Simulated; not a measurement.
A periodic structure is given below.

```cif
data_structure
_symmetry_space_group_name_H-M 'P 1'
_symmetry_Int_Tables_number 1
_cell_length_a 4.1413
_cell_length_b 4.1413
_cell_length_c 4.1413
_cell_angle_alpha 90.000
_cell_angle_beta 90.000
_cell_angle_gamma 90.000
_cell_volume 71.02
loop_
_atom_site_label
_atom_site_type_symbol
_atom_site_fract_x
_atom_site_fract_y
_atom_site_fract_z
_atom_site_occupancy
Zr1 Zr 0.00000 0.00000 0.00000 1
Pb1 Pb 0.50000 0.50000 0.50000 1
O1 O 0.50000 0.00000 0.00000 1
O2 O 0.00000 0.00000 0.50000 1
O3 O 0.00000 0.50000 0.00000 1
```

> Characterise the structure given above.

The material is ZrPbO3. The lattice is primitive cubic and the space group Pm-3m (No. 221). It adopts the structure known as cubic perovskite. It has 5 atoms to the cell (1 Zr, 1 Pb, 3 O). Zr is coordinated by six O in an octahedral arrangement at 2.07 Å. Each Pb atom is coordinated by twelve O in a cuboctahedral arrangement at 2.93 Å. O is coordinated by four Pb and two Zr in a distorted octahedral arrangement (2.93 Å to Pb, 2.07 Å to Zr). The bonds build a three-dimensional framework.

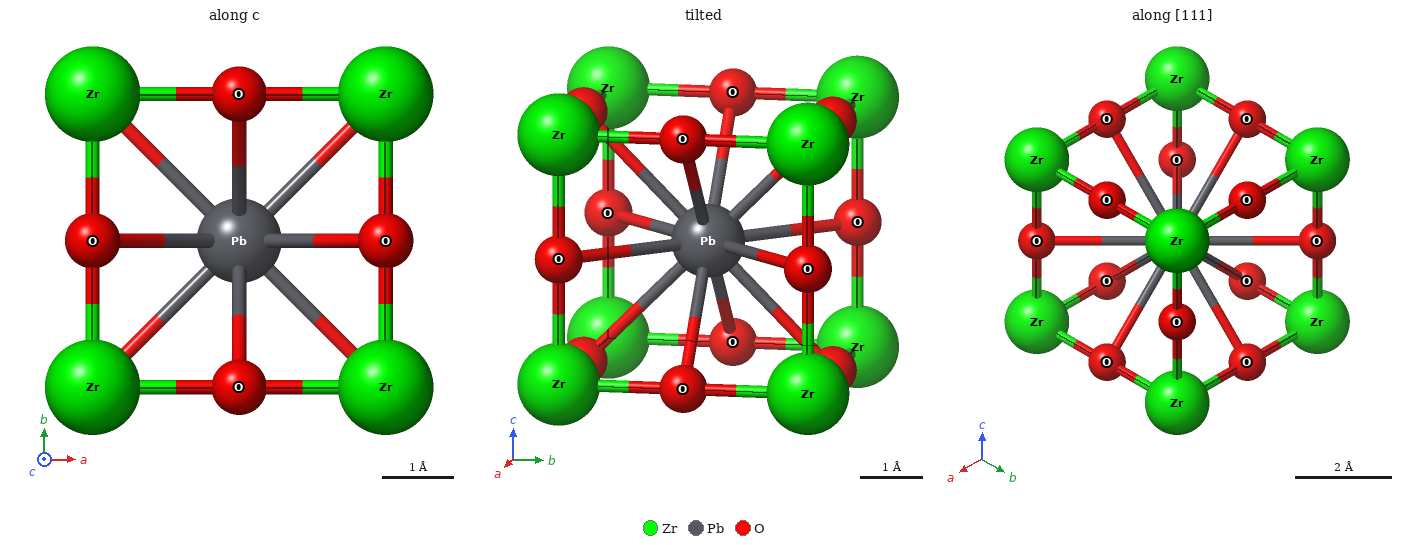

The image is a ball-and-stick drawing of a crystal, viewed along the c axis, slightly off an axis and along [111]. The frame is the conventional unit cell; atoms at its boundary are shown with their periodic copies.

Starting structure: a structure listed in the Materials Project. Earlier steps of the study may have refined or changed the cell and positions. It went into a calculation with the program.

Timing: the PBEsol single point behind this (5 atoms in its input) took 2.6 min of wall time on one thread of AMD EPYC 7571, with a peak memory of 1.3 GiB. Command: `dft run input.yaml --threads 1 --pin off --max-ram 3072MiB --backend cpu --events-out ev --progress --plain --runs-dir out`. The host was shared with other jobs. The program was a development build.
